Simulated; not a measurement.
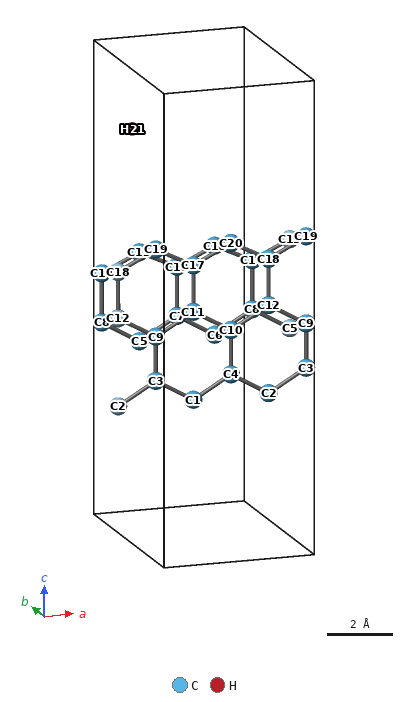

The structure (ball-and-stick view of the cell of the calculation, with the vacuum cut short, seen slightly off an axis; neighbours outside the cell are drawn fainter; atoms are numbered from 1 in the order of the input). An atom can appear more than once, as a periodic image.

**Run report: C₂₀H, single-point calculation (part 1 of 2)**

System: C₂₀H (slab, 21 atoms in the cell).
Method: DFT PBE+D3(BJ), scalar-relativistic, plane waves, PAW, PAW set soft_1, no spin polarisation.

The structure derives from a Materials Project entry. Figures and captions count atoms from 1; the log counts them from 0 in places.

## Output
```
Engine: dft, aarch64-unknown-linux-gnu
Pseudopotentials: kind: paw
Pseudopotential: C, paw, valence charge 4, recommended cutoff 420 eV (normal), [file]
Pseudopotential: H, paw, valence charge 1, recommended cutoff 420 eV (normal), [file]
Functional definition: PBE
  parameter kappa = 0.804
  parameter beta = 0.06672455060314922
  exchange = pbe_x(kappa = kappa, mu = beta*pi^2/3)
  correlation = pbe_c(beta = beta)
Crystal: 21 atoms, lattice volume = 745.867 Å³
Basis set: ecut = 420 eV, 14537 PW (Γ), exchange–correlation on 72×96×300 points (8 copies of the dense FFT grid, shifted against one another)
Bands: 62, of which v1, the nominal top of the filled ones, is band 41 counted from 1 (40 counted from 0)
Symmetry: 1 space group operations
Space group: P1 (ITA 1), of the structure as read, at distance tolerance 9.1e-5 Å
k-points: 14 of 24 (time reversal used)
Non-local potential: C, projectors of the file, l = 0: 2, l = 1: 2, l = 2: 1
Non-local potential: H, projectors of the file, l = 0: 2, l = 1: 1
PAW form: soft (Blöchl's): semilocal exchange-correlation on the pseudo side does not see the compensation charge
PAW one-centre angular grid: C, 110 points (default); XC on 64 Gauss nodes
PAW one-centre angular grid: H, 110 points (default); XC on 64 Gauss nodes
Initial wavefunctions: pseudopotential atomic-orbital guess
Functional: x = pbe(κ = 0.804, μ = 0.2195149727645171), c = pbe(β = 0.06672455060314922)
SCF iter   1: F=—  HF=-5020.620633 eV  |F-HF|=—  |Δ(HF+E_count)|=         —  Δρ=6.38e-2  dr2=4.28e1  ethr=3.10e-3  p=-0.000 e·Å  D=-4.96e-8 V/Å  ΔV_dip=0.00 eV  dr2_dipole=7.20e0  V_vac-E_F(+/−)=8.54/8.54 eV  ⟨swp⟩=10.3  Hψ=4852  notcnv=0  defer=76
efield: sawtooth ramp at fractional position 0.8451 (placed from the atoms, in the widest stretch of the axis that holds none; the zero of the levels goes with the place), width 0.0400; the density the first Hamiltonian is built on has a dipole p = -0.000 e·Å; the dipole correction subtracts the counter field D = -4.96e-8 V/Å, which shifts the + side's vacuum level by +0.00 eV against the − side's; the planar-averaged density in the ramp window peaks in size at 1.6e-7 e/Å³
preconditioner: auto → LDOS  [metal: Δε(μ)=0.091 eV  Ē_g=13.603 eV  σ=0.100 eV  W_gap=0.48  n_scr=86 (ndim 8)  ℏωp=12.2 eV  f_vac=0.633  D(μ)=10.15/eV (n_scr^D=42)  β→1.0]
SCF iter   2: F=—  HF=-5054.614269 eV  |F-HF|=—  |Δ(HF+E_count)|=    3.40e1  Δρ=8.35e-2  dr2=1.12e3  ethr=3.10e-3  p=2.410 e·Å  D=5.85e-1 V/Å  ΔV_dip=-13.00 eV  dr2_dipole=1.22e3  V_vac-E_F(+/−)=-3.81/9.19 eV  ⟨swp⟩=24.9  Hψ=12008  notcnv=0  defer=163  recentre
SCF iter   3: F=—  HF=-5013.824646 eV  |F-HF|=—  |Δ(HF+E_count)|=    4.08e1  Δρ=4.46e-2  dr2=2.39e1  ethr=3.10e-3  p=0.047 e·Å  D=1.14e-2 V/Å  ΔV_dip=-0.25 eV  dr2_dipole=9.63e-1  V_vac-E_F(+/−)=7.96/8.21 eV  ⟨swp⟩=9.3  Hψ=5885  notcnv=0  defer=176
SCF iter   4: F=—  HF=-5012.512340 eV  |F-HF|=—  |Δ(HF+E_count)|=    1.31e0  Δρ=3.35e-2  dr2=2.37e1  ethr=3.10e-3  p=-0.955 e·Å  D=-2.32e-1 V/Å  ΔV_dip=5.15 eV  dr2_dipole=4.23e0  V_vac-E_F(+/−)=12.71/7.62 eV  ⟨swp⟩=3.1  Hψ=1849  notcnv=0  defer=173
SCF iter   5: F=—  HF=-5009.607944 eV  |F-HF|=—  |Δ(HF+E_count)|=    2.90e0  Δρ=2.02e-2  dr2=1.20e1  ethr=3.10e-3  p=0.056 e·Å  D=1.36e-2 V/Å  ΔV_dip=-0.30 eV  dr2_dipole=3.43e0  V_vac-E_F(+/−)=6.96/7.26 eV  ⟨swp⟩=2.8  Hψ=1066  notcnv=0  defer=173
SCF iter   6: F=—  HF=-5009.341686 eV  |F-HF|=—  |Δ(HF+E_count)|=   2.66e-1  Δρ=5.11e-3  dr2=6.36e-1  ethr=3.10e-3  p=-0.213 e·Å  D=-5.16e-2 V/Å  ΔV_dip=1.15 eV  dr2_dipole=5.06e-2  V_vac-E_F(+/−)=8.34/7.21 eV  ⟨swp⟩=1.4  Hψ=994  notcnv=0  defer=173
SCF iter   7: F=—  HF=-5009.440236 eV  |F-HF|=—  |Δ(HF+E_count)|=   9.85e-2  Δρ=1.61e-2  dr2=9.05e0  ethr=7.85e-4  p=-0.090 e·Å  D=-2.19e-2 V/Å  ΔV_dip=0.49 eV  dr2_dipole=3.25e0  V_vac-E_F(+/−)=7.47/6.99 eV  ⟨swp⟩=1.6  Hψ=700  notcnv=0  defer=178  recentre
SCF iter   8: F=—  HF=-5009.567211 eV  |F-HF|=—  |Δ(HF+E_count)|=   1.27e-1  Δρ=1.90e-2  dr2=1.07e1  ethr=7.85e-4  p=-0.310 e·Å  D=-7.52e-2 V/Å  ΔV_dip=1.67 eV  dr2_dipole=3.00e0  V_vac-E_F(+/−)=8.64/6.98 eV  ⟨swp⟩=2.0  Hψ=762  notcnv=0  defer=178
SCF iter   9: F=—  HF=-5009.472422 eV  |F-HF|=—  |Δ(HF+E_count)|=   9.48e-2  Δρ=1.70e-2  dr2=9.74e0  ethr=7.85e-4  p=-0.038 e·Å  D=-9.17e-3 V/Å  ΔV_dip=0.20 eV  dr2_dipole=3.42e0  V_vac-E_F(+/−)=6.95/6.75 eV  ⟨swp⟩=1.8  Hψ=990  notcnv=0  defer=178
SCF iter  10: F=—  HF=-5009.482012 eV  |F-HF|=—  |Δ(HF+E_count)|=   9.59e-3  Δρ=1.72e-2  dr2=9.88e0  ethr=7.85e-4  p=-0.004 e·Å  D=-8.75e-4 V/Å  ΔV_dip=0.02 eV  dr2_dipole=3.43e0  V_vac-E_F(+/−)=6.75/6.73 eV  ⟨swp⟩=1.0  Hψ=732  notcnv=0  defer=178
SCF iter  11: F=—  HF=-5009.415591 eV  |F-HF|=—  |Δ(HF+E_count)|=   6.64e-2  Δρ=1.61e-2  dr2=8.37e0  ethr=7.85e-4  p=0.037 e·Å  D=8.94e-3 V/Å  ΔV_dip=-0.20 eV  dr2_dipole=2.87e0  V_vac-E_F(+/−)=6.52/6.72 eV  ⟨swp⟩=1.0  Hψ=690  notcnv=0  defer=178
SCF iter  12: F=—  HF=-5009.334855 eV  |F-HF|=—  |Δ(HF+E_count)|=   8.07e-2  Δρ=9.58e-3  dr2=2.77e0  ethr=7.85e-4  p=0.062 e·Å  D=1.50e-2 V/Å  ΔV_dip=-0.33 eV  dr2_dipole=9.28e-1  V_vac-E_F(+/−)=6.40/6.73 eV  ⟨swp⟩=1.0  Hψ=690  notcnv=0  defer=178
SCF iter  13: F=—  HF=-5009.312390 eV  |F-HF|=—  |Δ(HF+E_count)|=   2.25e-2  Δρ=2.74e-3  dr2=3.05e-1  ethr=7.85e-4  p=0.062 e·Å  D=1.51e-2 V/Å  ΔV_dip=-0.34 eV  dr2_dipole=1.29e-1  V_vac-E_F(+/−)=6.43/6.76 eV  ⟨swp⟩=1.1  Hψ=691  notcnv=0  defer=178
SCF iter  14: F=—  HF=-5009.309700 eV  |F-HF|=—  |Δ(HF+E_count)|=   2.69e-3  Δρ=5.52e-4  dr2=6.81e-3  ethr=3.76e-4  p=0.050 e·Å  D=1.22e-2 V/Å  ΔV_dip=-0.27 eV  dr2_dipole=1.95e-3  V_vac-E_F(+/−)=6.49/6.76 eV  ⟨swp⟩=1.3  Hψ=694  notcnv=0  defer=178
SCF iter  15: F=—  HF=-5009.309545 eV  |F-HF|=—  |Δ(HF+E_count)|=   1.55e-4  Δρ=7.63e-4  dr2=1.76e-2  ethr=8.41e-6  p=0.048 e·Å  D=1.17e-2 V/Å  ΔV_dip=-0.26 eV  dr2_dipole=5.70e-3  V_vac-E_F(+/−)=6.50/6.76 eV  ⟨swp⟩=1.9  Hψ=885  notcnv=0  defer=178
SCF iter  16: F=—  HF=-5009.309400 eV  |F-HF|=—  |Δ(HF+E_count)|=   1.45e-4  Δρ=3.14e-4  dr2=3.33e-3  ethr=8.41e-6  p=0.048 e·Å  D=1.17e-2 V/Å  ΔV_dip=-0.26 eV  dr2_dipole=1.37e-3  V_vac-E_F(+/−)=6.50/6.76 eV  ⟨swp⟩=1.0  Hψ=690  notcnv=0  defer=178
SCF iter  17: F=—  HF=-5009.309391 eV  |F-HF|=—  |Δ(HF+E_count)|=   9.19e-6  Δρ=2.87e-4  dr2=2.79e-3  ethr=4.11e-6  p=0.048 e·Å  D=1.17e-2 V/Å  ΔV_dip=-0.26 eV  dr2_dipole=1.03e-3  V_vac-E_F(+/−)=6.50/6.76 eV  ⟨swp⟩=1.1  Hψ=691  notcnv=0  defer=178
SCF iter  18: F=—  HF=-5009.309375 eV  |F-HF|=—  |Δ(HF+E_count)|=   1.58e-5  Δρ=1.11e-4  dr2=4.06e-4  ethr=3.44e-6  p=0.048 e·Å  D=1.17e-2 V/Å  ΔV_dip=-0.26 eV  dr2_dipole=1.69e-4  V_vac-E_F(+/−)=6.50/6.76 eV  ⟨swp⟩=1.0  Hψ=690  notcnv=0  defer=178
SCF iter  19: F=—  HF=-5009.309382 eV  |F-HF|=—  |Δ(HF+E_count)|=   6.96e-6  Δρ=4.90e-5  dr2=7.55e-5  ethr=5.01e-7  p=0.048 e·Å  D=1.17e-2 V/Å  ΔV_dip=-0.26 eV  dr2_dipole=2.97e-5  V_vac-E_F(+/−)=6.50/6.76 eV  ⟨swp⟩=1.8  Hψ=882  notcnv=0  defer=178
SCF iter  20: F=—  HF=-5009.309563 eV  |F-HF|=—  |Δ(HF+E_count)|=   1.81e-4  Δρ=1.35e-5  dr2=4.34e-6  ethr=9.33e-8  p=0.048 e·Å  D=1.16e-2 V/Å  ΔV_dip=-0.26 eV  dr2_dipole=1.42e-6  V_vac-E_F(+/−)=6.50/6.76 eV  ⟨swp⟩=1.4  Hψ=945  notcnv=0  defer=178
SCF iter  21: F=—  HF=-5009.309564 eV  |F-HF|=—  |Δ(HF+E_count)|=   2.01e-7  Δρ=3.14e-6  dr2=1.45e-7  ethr=5.35e-9  p=0.048 e·Å  D=1.16e-2 V/Å  ΔV_dip=-0.26 eV  dr2_dipole=1.56e-8  V_vac-E_F(+/−)=6.50/6.76 eV  ⟨swp⟩=1.5  Hψ=795  notcnv=0  defer=178
SCF iter  22: F=-5009.309564 eV  HF=-5009.309564 eV  |F-HF|=5.43e-8  |Δ(HF+E_count)|=   8.68e-8  Δρ=1.72e-6  dr2=4.99e-8  ethr=1.23e-10  p=0.048 e·Å  D=1.16e-2 V/Å  ΔV_dip=-0.26 eV  dr2_dipole=1.45e-8  V_vac-E_F(+/−)=6.50/6.76 eV  ⟨swp⟩=33.1  Hψ=9429  notcnv=0
SCF 1 converged in 22 iterations: F = -5009.309564 eV  dr2 = 4.99e-8
  greatest PAW one-centre occupation: 0.700 electrons in one spin orbital (limit 2), on the C atom at site 15 (counted from 0), in its partial waves of l = 0
```

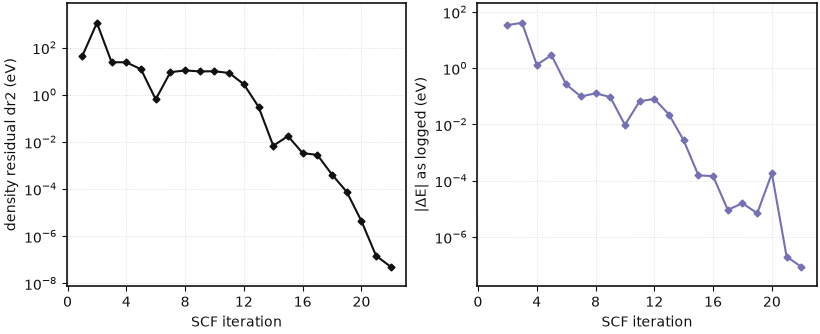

Convergence of the self-consistent field: density residual dr2 and size of the energy change against the SCF iteration. The residual falls unevenly and jumps up by a factor of two or more 3 times on the way down.

```
WARN: The output density's exchange-correlation potential varies sharply where the density is thin. Do not read a vacuum level from v_tot or v_xc, or from such a field of the output density. On a cell that repeats whose density bears no net charge and no dipole along the vacuum's axis use v_es (v_loc + v_h of the components); under efield.dipole_correction with no amplitude use v_es + v_field, which holds any external_charges[].barrier, or the levels of the report's work_function block, which leave it out; under a non-zero efield.amplitude the vacuum is tilted and has no level; on a cell that repeats and bears such a dipole with no correction it is tilted too, and efield.dipole_correction with no amplitude gives each side of its ramp a level where efield: is served; in a cell that repeats whose density bears a net charge (total_charge, or a fill off its count) it is curved and has none; of a slab under crystal.periodic whose density bears no net charge use v_es, which has a level on each side, short of where the two are joined; of another it falls or rises all the way out and has none; of a slab beside external_charges read slab_vacuum_level instead, which it has where they leave it neutral. The grid or the basis barely resolves most such structure, and the values can differ between equally converged runs; as a rule a tighter scf.convergence.dr2_threshold does not remove it. Where the density itself ripples (under the LDA too) a higher basis.ecutwfc lessens it. The files hold the spikes' plane waves up to the density's cutoff. Files: v_tot_of_output_density and the like, and their columns of v_z.tsv (output.write_potential); v_xc_of_output_density and the like, and their columns of v_comp_z.tsv (output.write_potential_components). Measured: with its Gaussian average of σ = 0.25 Å subtracted twice, the exchange-correlation potential is over 0.1 eV at 3705 of the grid points where the equally averaged density (valence and model cores) is under 1e-3 e/Å³, and 0.995 eV at the most among them, at an averaged density of 7.7e-4 e/Å³. The input density's (outcome.potential() and, of a run that writes arrays, v_tot and v_xc) is over 0.1 eV, so measured, at 3706 points of its own thin density, 0.999 eV at the most. See output.write_potential in the manual, Limitations
SCF converged after 22 iterations
Free energy (F): -5009.309564 eV
Harris-Foulkes:  -5009.309564 eV  (|F-HF|=5.43e-8)
Internal energy: -5009.179155 eV  (E = F + TS)
E sigma→0 (E₀):  -5009.244359 eV
Entropy (-TS):   -0.130409 eV (-6.210 meV/atom)
Fermi energy:    -3.448569 eV
Dipole field:    D = 0.011680 V/Å  (p = 0.048144 e·Å, saw-weighted, corrected)
Work function:   Φ+ = 6.5030 eV   Φ− = 6.7627 eV
Levels:          The Fermi level and band energies are counted from a zero that moves with the ramp; work functions are not
--- Per-component energies (eV) ---
  E_band       = -907.379955
  E_kinetic    = 1725.311952
  E_local      = -38997.017727  (includes V_loc(G=0)·N_el)
  E_nonlocal   = 480.655731
  E_hartree    = 18586.418489
  E_xc         = -926.637625
  E_vxc        = -1138.897590  (∫ρ·V_xc dr)
  E_paw        = -1997.644994  (= ΣΔE_a)
  E_vpaw       = -151.710641  (= ΣTr[D̂ρ^β])
  E_aug_tail   = -0.000342  (compensation charges beyond the density's cutoff)
  E_efield     = 0.000281  (sawtooth field / dipole correction)
  E_vefield    = 1.458180  (∫n·V_field dr)
  E_ewald      = 16121.893384
  E_disp       = -2.158305  (pairwise vdW)
  E_smearing   = -0.130409  (= −TS)
  E_closure    = -0.000000  (closes the sum)
  Σ components = -5009.309564   (vs F -5009.309564, Δ=0.00e0)
```

Run time: the PBE+D3(BJ) single point behind this (21 atoms in its input) took 73 s of wall time on 4 threads of Arm Neoverse N1, with a peak memory of 1.4 GiB. The command was `dft run input.yaml --threads 4 --pin off --max-ram 12288MiB --backend cpu --events-out ev --progress --plain --runs-dir out`. The host was shared, so the time is rough. The program was a development build.
